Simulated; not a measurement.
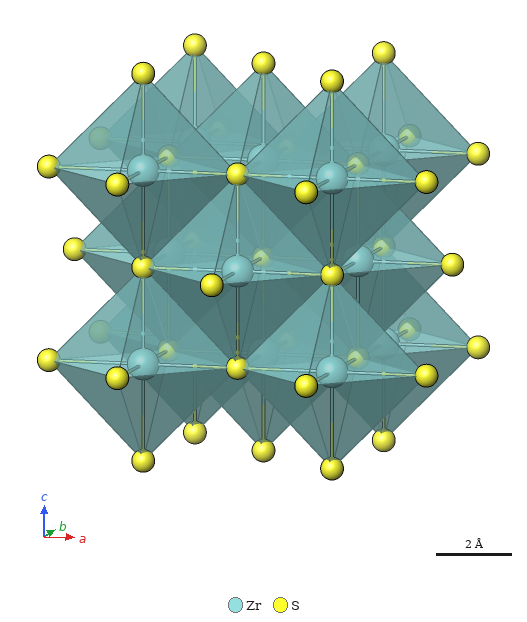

*The structure as given in the input (polyhedral view of the cell 4 times as large as that of the calculation, set on its symmetry axes, seen slightly off an axis; polyhedra are completed across the faces of the cell).*

## ZrS: phonon calculation

The run: phonon calculation of ZrS (2 atoms in the cell). Method and program: DFT PBE, scalar-relativistic, plane waves, PAW, no spin polarisation.

The structure derives from an entry of the Crystallography Open Database. It belongs to a series of runs on one base structure; here: phonon dispersion, density of states and thermodynamics.

### The input
```yaml
crystal:
  lattice:
    - [0.0, 2.6158366476, 2.6158366476]
    - [2.6158366476, 0.0, 2.6158366476]
    - [2.6158366476, 2.6158366476, 0.0]
  atoms:
    - { symbol: Zr, position: [0.0, 0.0, 0.0] }
    - { symbol: S, position: [0.5, 0.5, 0.5] }
basis:
  ecutwfc: 420
kpoints:
  mp_grid: { grid: [16, 16, 16] }
hamiltonian:
  xc: pbe
scf:
  occupations: { method: fermi_dirac, width: 0.15 }
output:
  eigenvalues: true
phonons:
  method: dfpt
  eigenvectors: true
  qmesh: [4, 4, 4]
  temperatures: { t_max: 1000, t_step: 100 }
  qpath:
    path:
      - [[0.0, 0.0, 0.0], [0.5, 0.0, 0.5], [0.625, 0.25, 0.625]]
      - [[0.375, 0.375, 0.75], [0.0, 0.0, 0.0], [0.5, 0.5, 0.5], [0.5, 0.25, 0.75], [0.5, 0.0, 0.5]]
    npoints: 8
```

Hardware: 2 threads of Arm Neoverse V1, 24 GiB of memory available, shared host.

Launch command:
```bash
dft run input.yaml --threads 2 --pin off --max-ram 7168MiB --backend cpu --events-out ev --progress --plain --runs-dir out
```

### Log
```
band count auto-derived: 14 (N_el = 18.0; filled up to band 9; 13 by the electrons, moments and atoms)
Engine: dft, aarch64-unknown-linux-gnu
Pseudopotentials: kind: paw
Pseudopotential: Zr, paw, valence charge 12, recommended cutoff 420 eV (normal), Zr.paw
Pseudopotential: S, paw, valence charge 6, recommended cutoff 420 eV (normal), S.paw
Functional definition: PBE
  parameter kappa = 0.804
  parameter beta = 0.06672455060314922
  exchange = pbe_x(kappa = kappa, mu = beta*pi^2/3)
  correlation = pbe_c(beta = beta)
Crystal: 2 atoms, lattice volume = 35.798 Å³
Basis set: ecut = 420 eV, 725 PW (Γ), exchange–correlation on 50×50×50 points (8 copies of the dense FFT grid, shifted against one another)
Bands: 14, of which v1, the nominal top of the filled ones, is band 9 counted from 1 (8 counted from 0)
Symmetry: 48 space group operations
k-points: 145 of 4096
Non-local potential: Zr, projectors of the file, l = 0: 3, l = 1: 2, l = 2: 2, l = 3: 2
Non-local potential: S, projectors of the file, l = 0: 2, l = 1: 2, l = 2: 2
PAW form: soft (Blöchl's): semilocal exchange-correlation on the pseudo side does not see the compensation charge
PAW one-centre angular grid: Zr, 590 points (default); XC on 64 Gauss nodes
PAW one-centre angular grid: S, 110 points (default); XC on 64 Gauss nodes
Initial density: superposition of atomic densities (neutral atoms: chi_scale 0, normalization atom), corrected by the library's trained network
Initial wavefunctions: pseudopotential atomic-orbital guess
Functional: x = pbe(κ = 0.804, μ = 0.2195149727645171), c = pbe(β = 0.06672455060314922)
SCF iter   1: F=—  HF=-5088.736405 eV  |F-HF|=—  |Δ(HF+E_count)|=         —  Δρ=1.57e-3  dr2=6.02e-4  ethr=1.77e-3  ⟨swp⟩=5.1  Hψ=11048  notcnv=0
preconditioner: auto → Kerker (q_TF=auto, 2.433 Å⁻¹)  [metal: Δε(μ)=0.035 eV  Ē_g=9.346 eV  σ=0.150 eV  W_gap=0.06  n_scr=14 (ndim 8)  ℏωp=19.6 eV  f_vac=0.000  D(μ)=1.32/eV (n_scr^D=14)]
SCF iter   2: F=—  HF=-5088.733922 eV  |F-HF|=—  |Δ(HF+E_count)|=   2.48e-3  Δρ=8.84e-4  dr2=2.02e-4  ethr=3.35e-6  ⟨swp⟩=2.1  Hψ=4252  notcnv=0
SCF iter   3: F=—  HF=-5088.734035 eV  |F-HF|=—  |Δ(HF+E_count)|=   1.13e-4  Δρ=2.81e-4  dr2=2.18e-5  ethr=1.12e-6  ⟨swp⟩=2.8  Hψ=3326  notcnv=0
SCF iter   4: F=—  HF=-5088.734042 eV  |F-HF|=—  |Δ(HF+E_count)|=   6.55e-6  Δρ=6.04e-5  dr2=8.54e-7  ethr=1.21e-7  ⟨swp⟩=2.8  Hψ=3268  notcnv=0
SCF iter   5: F=—  HF=-5088.734042 eV  |F-HF|=—  |Δ(HF+E_count)|=   4.36e-7  Δρ=1.02e-5  dr2=3.45e-8  ethr=4.75e-9  ⟨swp⟩=2.0  Hψ=3342  notcnv=0
SCF iter   6: F=—  HF=-5088.734042 eV  |F-HF|=—  |Δ(HF+E_count)|=   1.39e-8  Δρ=2.35e-6  dr2=1.13e-9  ethr=1.92e-10  ⟨swp⟩=2.8  Hψ=3370  notcnv=0
SCF iter   7: F=—  HF=-5088.734042 eV  |F-HF|=—  |Δ(HF+E_count)|=   1.23e-9  Δρ=4.88e-7  dr2=5.52e-11  ethr=6.26e-12  ⟨swp⟩=2.3  Hψ=2953  notcnv=0
SCF iter   8: F=-5088.734042 eV  HF=-5088.734042 eV  |F-HF|=1.82e-12  |Δ(HF+E_count)|=  5.09e-11  Δρ=8.50e-8  dr2=2.30e-12  ethr=1.00e-12  ⟨swp⟩=5.0  Hψ=7586  notcnv=0
SCF 1 converged in 8 iterations: F = -5088.734042 eV  dr2 = 2.30e-12
  greatest PAW one-centre occupation: 0.996 electrons in one spin orbital (limit 2), on the Zr atom at site 0 (counted from 0), in its partial waves of l = 0
Initial density: read from a saved state, or passed on in memory by an earlier SCF of this step, an earlier step, the calling program or the single point that the run made first
iter 1 solved again at ethr=3.15e-7 eV; its pass at ethr=3.10e-3 eV (dr2=5.67e-5 eV) is discarded
SCF iter   1: F=—  HF=-5088.734041 eV  |F-HF|=—  |Δ(HF+E_count)|=         —  Δρ=8.21e-7  dr2=1.50e-10  ethr=3.15e-7  ⟨swp⟩=2.8  Hψ=16051  notcnv=0
eigensolver tolerance schedule: the retry pair's looser diagonalisation over-reported the residual by 377100.54 of it (diagonalisation noise at an unbounded share of the residual, at the tolerance the schedule requests for it); recorded, not acted on — ethr = c·dr2/N_el stays at c = 1.0e-1
preconditioner: auto → Kerker (q_TF=auto, 2.433 Å⁻¹)  [metal: Δε(μ)=0.006 eV  Ē_g=9.340 eV  σ=0.150 eV  W_gap=0.01  n_scr=14 (ndim 8)  ℏωp=19.6 eV  f_vac=0.000  D(μ)=1.32/eV (n_scr^D=14)]
SCF iter   2: F=—  HF=-5088.734042 eV  |F-HF|=—  |Δ(HF+E_count)|=   9.62e-7  Δρ=4.37e-7  dr2=4.94e-11  ethr=1.00e-12  ⟨swp⟩=3.3  Hψ=5075  notcnv=0
SCF iter   3: F=—  HF=-5088.734042 eV  |F-HF|=—  |Δ(HF+E_count)|=  1.09e-11  Δρ=2.95e-7  dr2=2.23e-11  ethr=1.00e-12  ⟨swp⟩=1.0  Hψ=2030  notcnv=0
SCF iter   4: F=-5088.734042 eV  HF=-5088.734042 eV  |F-HF|=3.64e-12  |Δ(HF+E_count)|=  6.37e-12  Δρ=1.35e-7  dr2=4.57e-12  ethr=1.00e-12  ⟨swp⟩=1.0  Hψ=4640  notcnv=0
SCF 2 converged in 4 iterations: F = -5088.734042 eV  dr2 = 4.57e-12
phonons: the bands overlap, so this run is a metal and interpolates without the dipole-dipole term. If the crystal is really an insulator or semiconductor, its LO-TO splitting is missing
NSCF: frozen V_eff on 145 k-points
NSCF: frozen V_eff on 349 k-points
DFPT response loops at q = (0, 0, 0) (fractional): preconditioner auto → Kerker (q_TF=auto, 2.433 Å⁻¹) (partly filled bands, converged f_vac=0.000); β = 1.00, the filter's whole step (`scf.mixing.beta` (0.50) is not read by the response loops under this deck's `scf.mixing.preconditioner`; to damp them name `kerker` or `kerker_dos`, under which they read `scf.mixing.beta`, and type it under 1.00, their step now; both keys bind the ground state too); Broyden in place of MSR1
NSCF: frozen V_eff on 4352 k-points
DFPT response loops at q = (0, 0, 0.25) (fractional): mixed as the last ones told, above
NSCF: frozen V_eff on 2196 k-points
DFPT response loops at q = (0, 0, -0.5) (fractional): mixed as the last ones told, above
NSCF: frozen V_eff on 2320 k-points
DFPT response loops at q = (0, 0.25, 0.25) (fractional): mixed as the last ones told, above
NSCF: frozen V_eff on 8192 k-points
DFPT response loops at q = (0, 0.25, -0.5) (fractional): mixed as the last ones told, above
NSCF: frozen V_eff on 4352 k-points
DFPT response loops at q = (0, 0.25, -0.25) (fractional): mixed as the last ones told, above
NSCF: frozen V_eff on 1242 k-points
DFPT response loops at q = (0, -0.5, -0.5) (fractional): mixed as the last ones told, above
NSCF: frozen V_eff on 2320 k-points
DFPT response loops at q = (0.25, -0.5, -0.25) (fractional): mixed as the last ones told, above
SCF converged after 8 iterations
Free energy (F): -5088.734042 eV
Harris-Foulkes:  -5088.734042 eV  (|F-HF|=1.82e-12)
Internal energy: -5088.635092 eV  (E = F + TS)
E sigma→0 (E₀):  -5088.684567 eV
Entropy (-TS):   -0.098950 eV (-49.475 meV/atom)
Fermi energy:    14.775039 eV
--- Per-component energies (eV) ---
  E_band       = -69.493044
  E_kinetic    = 444.997364
  E_local      = -693.052037  (includes V_loc(G=0)·N_el)
  E_nonlocal   = 107.771356
  E_hartree    = 218.872048
  E_xc         = -261.096455
  E_vxc        = -281.661899  (∫ρ·V_xc dr)
  E_paw        = -3554.429420  (= ΣΔE_a)
  E_vpaw       = -85.291972  (= ΣTr[D̂ρ^β])
  E_aug_tail   = 0.000027  (compensation charges beyond the density's cutoff)
  E_ewald      = -1351.697975
  E_smearing   = -0.098950  (= −TS)
  E_closure    = -0.000000  (closes the sum)
  Σ components = -5088.734042   (vs F -5088.734042, Δ=0.00e0)
--- Band table (eV; the first three rows and the last of 145) ---
  k-point 0: bands = ["-35.1919", "-13.1606", "-13.1606", "-13.1606", "-1.1293", "11.2284", "11.2284", "11.2284", "13.4167", "13.4167", "13.4167", "14.0974", "14.0974", "16.7278"]
  k-point 1: bands = ["-35.1908", "-13.1749", "-13.1618", "-13.1618", "-1.0787", "10.9138", "11.0202", "11.0202", "13.5105", "13.5105", "13.5427", "14.3665", "14.3665", "16.9599"]
  k-point 2: bands = ["-35.1879", "-13.2154", "-13.1652", "-13.1652", "-0.9318", "10.2022", "10.5669", "10.5669", "13.7399", "13.7399", "13.7724", "15.0497", "15.0497", "17.5724"]
  k-point 144: bands = ["-35.1560", "-13.3566", "-13.3566", "-13.2891", "0.0314", "8.6233", "8.8338", "8.8338", "14.8129", "14.8129", "16.5889", "17.1704", "17.1851", "22.5020"]
--- Phonons (Γ-DFPT): 2 representative perturbations + reference (Σ response iterations 6) ---
  ASR residual: 8.406e-4 → 0.000e0 eV/Å²; symmetrization residual: 1.276e-7 eV/Å²
  ASR residual per site (eV/Å²): 8.41e-4 1.05e-4
  Γ frequencies (cm⁻¹): 0.00 0.00 0.00 237.00 237.00 237.00
--- Phonons (arbitrary-q DFPT): 8 irreducible q on the 4×4×4 mesh ---
  q = [0.0000, 0.0000, 0.0000] (star 1, of the zone-centre solve; hermiticity 5.21e-8, symmetrization 2.85e-14): -0.00 0.00 0.00 237.00 237.00 237.00
  q = [0.0000, 0.0000, 0.2500] (star 8, 2 solved perturbations on 2176 of 4096 k-point pairs; hermiticity 8.34e-7, symmetrization 5.98e-14): 92.35 92.35 99.69 269.23 269.23 287.54
  q = [0.0000, 0.0000, -0.5000] (star 4, 2 solved perturbations on 1098 of 4096 k-point pairs; hermiticity 6.08e-13, symmetrization 3.05e-13): -54.76 108.77 108.77 296.56 296.56 328.98
  q = [0.0000, 0.2500, 0.2500] (star 6, 4 solved perturbations in 3616 linear systems a pass and spin channel, the states on 1160 of 4096 k-point pairs; hermiticity 9.91e-8, symmetrization 3.65e-14): 44.75 44.75 102.44 253.84 253.84 312.43
  q = [0.0000, 0.2500, -0.5000] (star 24, 4 solved perturbations in 12544 linear systems a pass and spin channel, the states on 4096 of 4096 k-point pairs; hermiticity 4.95e-7, symmetrization 3.27e-13): -99.96 29.20 71.01 289.16 297.26 313.42
  q = [0.0000, 0.2500, -0.2500] (star 12, 4 solved perturbations in 6672 linear systems a pass and spin channel, the states on 2176 of 4096 k-point pairs; hermiticity 5.98e-7, symmetrization 2.80e-14): 32.94 60.45 115.18 268.98 297.75 318.86
  q = [0.0000, -0.5000, -0.5000] (star 3, 4 solved perturbations in 1940 linear systems a pass and spin channel, the states on 621 of 4096 k-point pairs; hermiticity 3.94e-7, symmetrization 1.55e-12): -144.28 -64.98 -64.98 277.08 277.08 305.35
  q = [0.2500, -0.5000, -0.2500] (star 6, 4 solved perturbations in 3498 linear systems a pass and spin channel, the states on 1160 of 4096 k-point pairs; hermiticity 6.71e-7, symmetrization 6.02e-13): -94.26 -94.26 99.37 289.25 289.25 307.15
  sum rule: each row above includes the acoustic sum rule's correction from the zone centre's row sums; it moved no ω² by more than (1.58 cm⁻¹)²
  mesh force constants: q→R imaginary residual 6.22e-18; ASR residual 8.406e-4 → 0.000e0 eV/Å²; symmetrization residual 4.441e-15 eV/Å²
  interpolated dispersion: 50 rows × 6 modes
  density of states and harmonic sums: on the 20×20×20 q-mesh, interpolated from the force constants of a 4×4×4 supercell (no non-analytic term)
  largest difference from the sums on the solved wave vectors: F 8.55e-2 eV, S 1.12e-4 and C_V 2.69e-5 eV/K
  zero-point energy: 0.063291 eV/cell   skipped modes (ω ≤ 0): 284, of them read as no rigid motion or as one in doubt: 281 (1.124e0 modes/cell left out, lowest -144.28 cm⁻¹)   left out of the sums: 1.87e-1 of the cell's modes: C_V's classical limit lies that fraction below 3 k_B per atom; for a crystal, a wire or a layer, F and S can be off by more, and a phonons.interpolated_qmesh denser along its periods is the remedy for the sampling
```

### File phthermo.tsv
```
# format = dft-phthermo/1
# interpolated_qmesh = 20 20 20
# force_constants_supercell = 4 4 4
# non_analytic_term = not included (the non-analytic LO-TO correction is not applied to the interpolated dynamical matrix; polar crystals: no LO-TO splitting at GAMMA, and LO and other optical branches, acoustic branches and sound speeds, and with them the density of states and the thermodynamics, can be off between the wave vectors that the force constants were sampled on, most near GAMMA; a larger extent of the force constants narrows that region and is not shown to mend the acoustic slopes)
# zero_point_energy_ev = 6.3291335390e-2
# n_skipped_modes = 284
# share_of_modes_left_out = 1.8737500000e-1
# vibrations_at_or_below_zero_n_entries = 281
# vibrations_at_or_below_zero_modes_per_cell = 1.1238750000e0
# vibrations_at_or_below_zero_lowest_omega_inv_cm = -144.277
# rigid_motions_known_by = geometry
# t_k	f_vib_ev	s_ev_per_k	c_v_ev_per_k
0.0000	6.3291335390e-2	0.0000000000e0	0.0000000000e0
100.0000	5.5182599345e-2	1.8769751142e-4	2.1567836074e-4
200.0000	2.6273802277e-2	3.8237448098e-4	3.3832346135e-4
300.0000	-1.9636987676e-2	5.2874137279e-4	3.7962528496e-4
400.0000	-7.8330184662e-2	6.4056825084e-4	3.9642997033e-4
500.0000	-1.4701012838e-1	7.3001237074e-4	4.0468344969e-4
600.0000	-2.2382846341e-1	8.0423984907e-4	4.0930047588e-4
700.0000	-3.0749627616e-1	8.6756271524e-4	4.1213124912e-4
800.0000	-3.9706993704e-1	9.2272446526e-4	4.1398772379e-4
900.0000	-4.9183100815e-1	9.7156356253e-4	4.1526934412e-4
1000.0000	-5.9121516841e-1	1.0153667529e-3	4.1619051795e-4
```

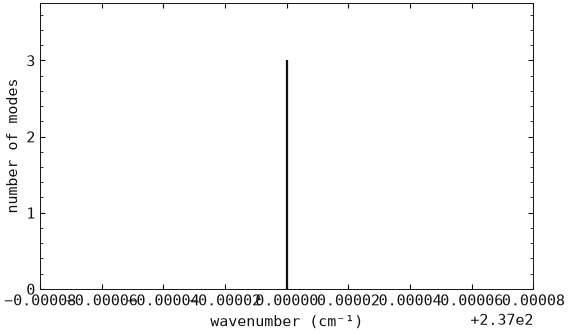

*Optical phonons at the zone centre (no LO–TO term); neighbouring modes closer than 3 cm⁻¹ are counted in one stick.*

3 modes from 237 to 237 cm⁻¹, none imaginary.

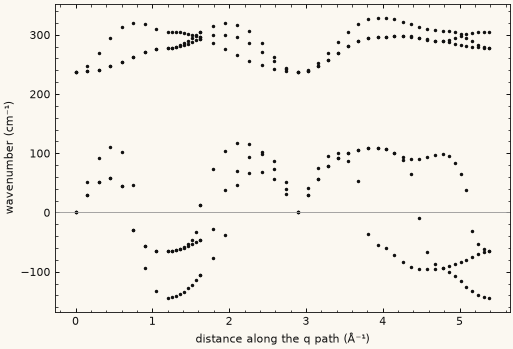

*Phonon frequencies along the path of the input (imaginary ones negative).*

The highest is 329 cm⁻¹; the lowest is 144i cm⁻¹, so the structure is dynamically unstable.

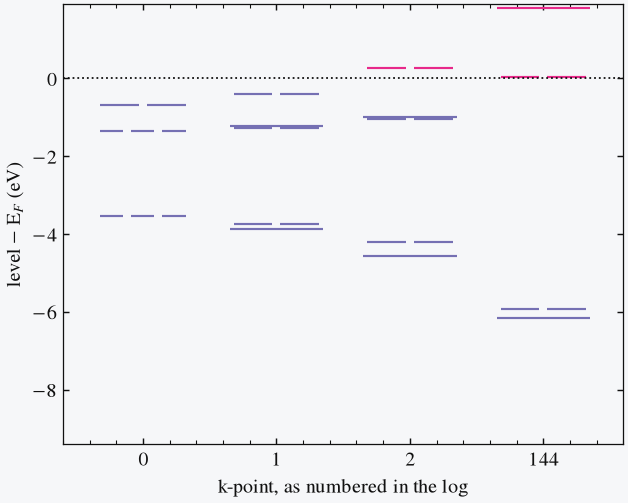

*Kohn–Sham levels near the Fermi level (dotted) at the few k-points that the log prints; levels within 0.02 eV of each other stand side by side.*

The system is metallic on the full mesh.

### Key numbers

| quantity | value |
| --- | --- |
| outcome | converged |
| space group (tolerance 0.01 Å) | Fm-3m (225) |
| electrons treated | 18 |
| free energy | −5088.7340 eV |
| Fermi energy | 14.775 eV |
| gap on the k-point mesh | none (metallic) |
| wall time | 15 min (CPU time 30 min) |
| peak memory | 4.1 GiB |

Results are sensitive to the k-point mesh.
